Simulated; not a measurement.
## A point defect in ZrS3: an electron-density study

Supercell: a = 10.60 Å, b = 11.71 Å, c = 12.67 Å, α = 105.35°, β = 96.26°, γ = 110.98°.

Level of theory: DFT PBE, scalar-relativistic, plane waves, PAW.

Core electrons are frozen (PAW), so the maps are meaningful between the atoms, not at the nuclei.

Part 1: The defect

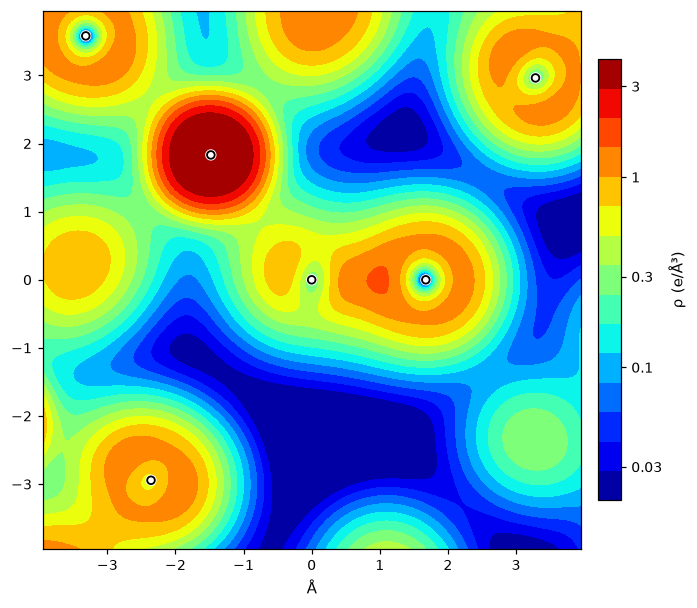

A point defect in ZrS3, in a 64-site supercell (relaxed): valence pseudo-density, on a plane through the defect site (centre) and two of its neighbours; periodic copies of the defect may show near the edges. Circles mark nuclei.

Host space group P2_1/m; k mesh 1×1×1 (Γ alone, too coarse to place levels well against the band edges), Gaussian smearing of 0.05 eV; spin-polarised. The host cell comes from a database of computed structures, not from a measurement. The defect started at one place with small seeded moments; other sites and spin states weren't tried.

Q: Which defect is it: a sulfur vacancy, B on a sulfur site or a zirconium vacancy?

A: B on a sulfur site: the site holds an atom whose density differs from that of its host twins. Counted by group (filled d shells left out), the cell holds 3 valence electrons fewer than the perfect one.

Part 2: Spin

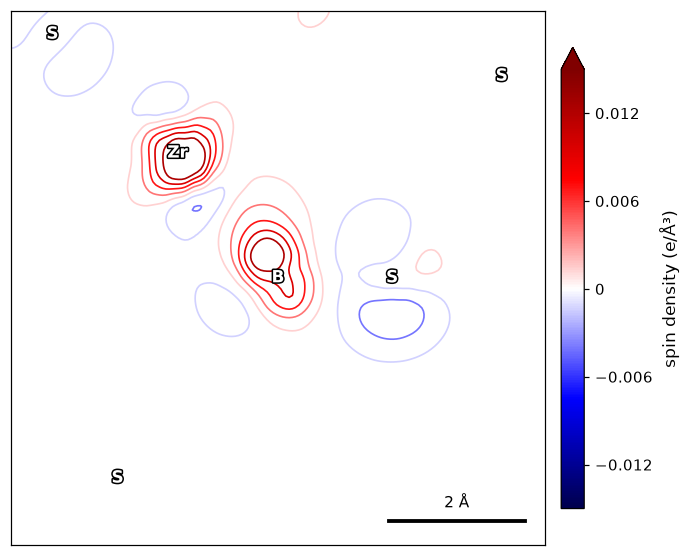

B on a sulfur site in ZrS3 (64-site supercell, relaxed). Spin density (up less down): a map on a plane through the defect site (centre) and two of its neighbours; periodic copies of the defect may show near the edges.

Q: How large is the moment, and where does it sit?

A: The supercell carries 1.0 μB.
- The unpaired spin is localised: about 70 % of it stands above the even share that like atoms far from the site hold, and about 25 % lies on the two atoms within 2.0 Å of the site, out of 64. The largest shares are on the B atom at the site (20 %), one Zr atom 2.6 Å from the site (15 %), one Zr atom 2.4 Å from the site (10 %) and one S atom 1.7 Å from the site (under 10 %).
- Shares are sums over atomic cells sized by the Bader volumes, so neighbours' cells catch the tails of the central atom's orbitals, and their own moments can be near zero or opposite.

Part 3: States near the Fermi level

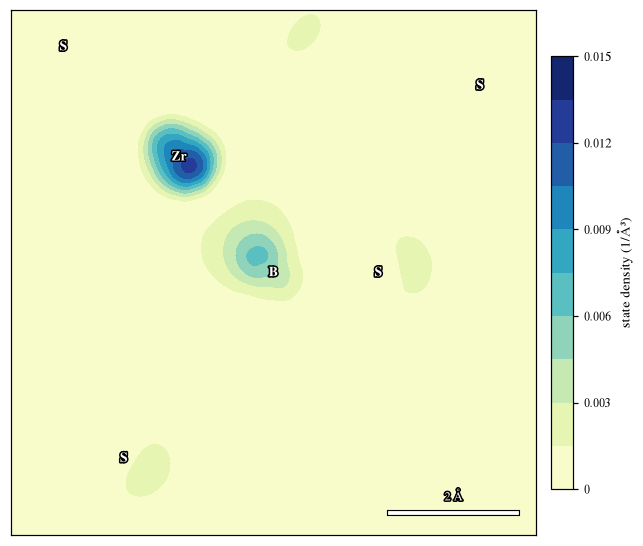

B on a sulfur site in ZrS3 (64-site supercell, relaxed). Density of the Kohn–Sham states between +0.10 and +0.16 eV from the Fermi level (set midway between the highest filled and lowest empty level), scaled to one electron: a map on a plane through the defect site (centre) and two of its neighbours; periodic copies of the defect may show near the edges.

Q: Is this a localised defect state, and where does it sit?

A: The state is partly localised: about 35 % of it stands above the even share that like atoms far from the site hold, and about 10 % lies on the two atoms within 2.0 Å of the site, out of 64. The largest shares are on the B atom at the site (10 %), one Zr atom 2.6 Å from the site (10 %) and one Zr atom 2.4 Å from the site (under 10 %).
- Shares are sums over atomic cells sized by the Bader volumes.
- Projected on a minimal set of atomic orbitals, a measure other than the cells, its character is Zr 4d (65 %), S 3p (15 %) and B 2p (10 %).
- The window holds 1 spin-orbital, empty, all of one spin.
- The perfect supercell's gap on this k mesh is 1.2 eV (semilocal functionals narrow gaps, and a coarse mesh can miss the band edges).

Part 4: Another window

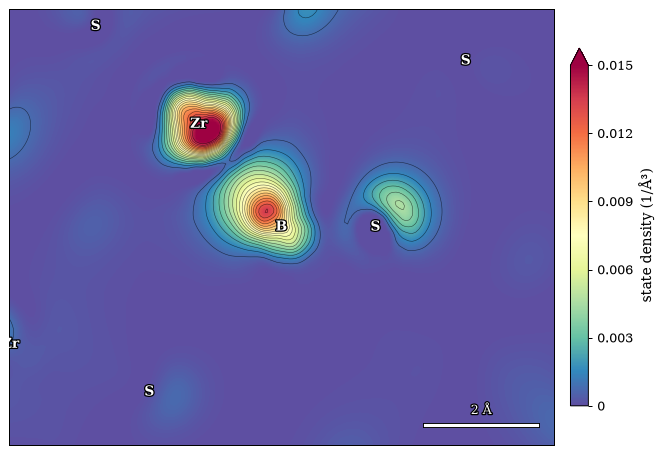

*B on a sulfur site in ZrS3 (64-site supercell, relaxed). Density of the Kohn–Sham states between −0.16 and −0.10 eV from the Fermi level (set midway between the highest filled and lowest empty level), scaled to one electron: a map on a plane through the defect site (centre) and two of its neighbours; periodic copies of the defect may show near the edges.*

Q: Is this a localised defect state, and where does it sit?

A: The state is localised: about 65 % of it stands above the even share that like atoms far from the site hold, and about 25 % lies on the two atoms within 2.0 Å of the site, out of 64. The largest shares are on the B atom at the site (15 %), one Zr atom 2.6 Å from the site (15 %), one Zr atom 2.4 Å from the site (10 %) and one S atom 1.7 Å from the site (10 %). Shares are sums over atomic cells sized by the Bader volumes. Projected on a minimal set of atomic orbitals, a measure other than the cells, its character is Zr 4d (60 %), S 3p (20 %) and B 2p (15 %). The window holds 1 spin-orbital, filled, all of one spin. The perfect supercell's gap on this k mesh is 1.2 eV (semilocal functionals narrow gaps, and a coarse mesh can miss the band edges).

Part 5: Changing the charge

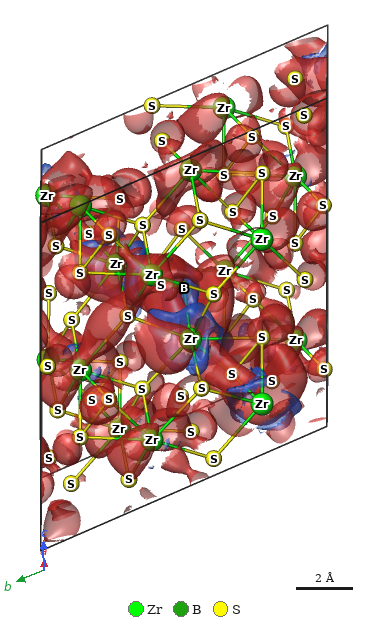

B on a sulfur site in ZrS3 (64-site supercell, charge −1 at the neutral defect's positions). Change of density from the neutral defect, for each electron added, positive where density is gained: red surfaces at +0.0015 and blue ones at −0.0015 1/Å³, in the supercell (defect at the centre) seen at an oblique angle (the regions close to the nuclei are left out). Cores are masked to 1.0 Å (Zr), 0.7 Å (B) and 0.7 Å (S).

Host space group P2_1/m; k mesh 1×1×1 (Γ alone, too coarse to place levels well against the band edges), Gaussian smearing of 0.05 eV; spin-polarised; the charge is compensated by a uniform background, with no correction for the cell's size. The B atom has relaxed 0.8 Å away from where it was put; distances are from its end position. The host cell comes from a database of computed structures, not from a measurement. The defect started at one place with small seeded moments; other sites and spin states weren't tried.

Q: Where does the charge come from or go?

A: The map is the change of the whole density, so it holds the host's screening as well as the carrier: about 10 % of it stands above the even share that like atoms far from the site hold, and under 10 % lies on the two atoms within 2.0 Å of the site, out of 64. Shares are sums over atomic cells sized by the Bader volumes. The moment goes from 1.0 to 0.0 μB. The moment changes by about one μB, so the electron added is of one spin; this alone doesn't say whether it belongs to the defect or to a host band.

Run times: 110 s (neutral defect), 4.4 s (perfect supercell), 20 s (state densities) and 2.5 min (charged defect), on 8 threads of Intel(R) Xeon(R) Platinum 8488C (Sapphire Rapids), on a shared host.
